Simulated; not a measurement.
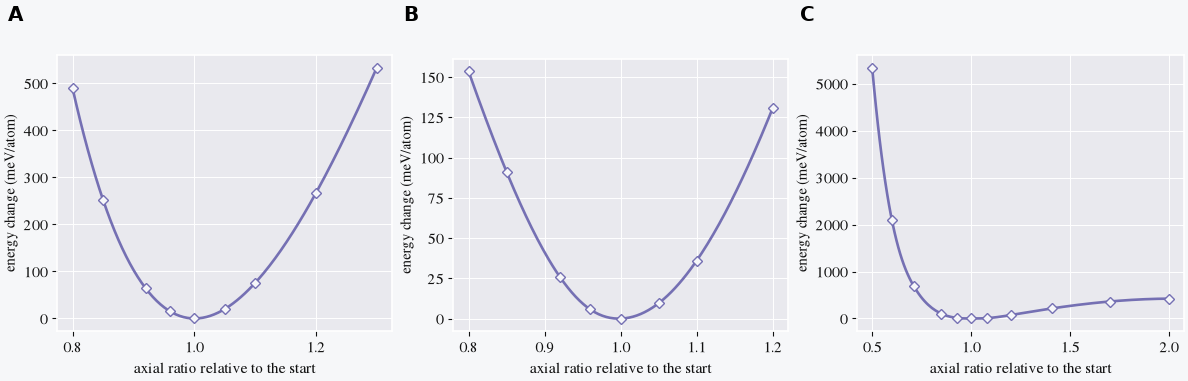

Each panel shows the energy change against relative axial ratio for one of these solids: Al, Im-3m (No. 229), 16.1 Å³/atom, path trigonal; AlGaN₂, P3m1 (No. 156), 10.9 Å³/atom, path axial; Si, Fmmm (No. 69), 14.8 Å³/atom, path axial.

Computed with an electronic-structure code: deformation of a crystal at fixed volume, lengths along the axis scaled against those across it, fractional coordinates fixed, by plane-wave density functional theory with PAW datasets, free energies less that of the undisturbed cell, pressure positive in compression; scalar-relativistic. Level: LDA, no spin polarisation.

> Which panel belongs to which solid?

A is AlGaN₂ (energy change from 0 meV/atom to 533 meV/atom); B is Si (energy change from 0 meV/atom to 154 meV/atom); C is Al (energy change from 0 meV/atom to 5337 meV/atom).

For Al, limits of the calculation: coarse k mesh; cutoff under the advised one; reference crystal is not relaxed.

For AlGaN₂, limits of the calculation: reference crystal is not relaxed; the atomic fractions, and in a volume scan the shape, are frozen while scaling, which makes layered, chain and framework solids too stiff.

For Si, limits of the calculation: the atomic fractions, and in a volume scan the shape, are frozen while scaling, which makes layered, chain and framework solids too stiff.

Run times: 28 of the runs behind this (LDA single point) took 0.52 to 49 s of wall time each (median 4.8 s), on one thread of various Intel Xeon processors. Launch command: `dft run input.yaml --threads 1 --pin off --max-ram 2560MiB --backend cpu --events-out ev --progress --plain --runs-dir out`. The hosts were shared with other jobs. The program was a development build.
